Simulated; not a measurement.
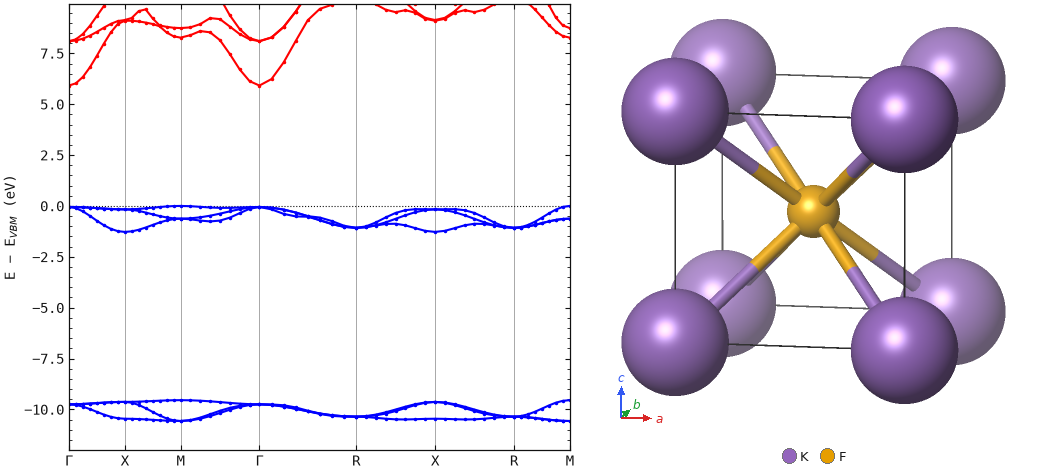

Band structure of KF, space group Pm-3m (No. 221), 2 atoms in the cell, beside the structure. Level of theory: DFT, LDA, all-electron PAW with datasets made for the crystal, scalar-relativistic, no spin polarisation, 9×9×9 k mesh, 300 eV cutoff. Energies are counted from the top of the valence band. The path runs straight from each named point to the next.

The bands leave a gap. The gap along this path is 5.92 eV, from the valence-band top at M to the conduction-band bottom at Γ; the smallest direct gap, at Γ, is only slightly larger at 5.97 eV. The top valence level at M is a single band, not degenerate (spin aside). The direct gaps are 8.27 eV at M, 9.27 eV at X and 5.97 eV at Γ.

The cell is at −6 GPa in this functional.

Time and hardware: the run behind this (2 atoms in its input) needed 6.9 s on one thread (processor not recorded). The program was a development build.
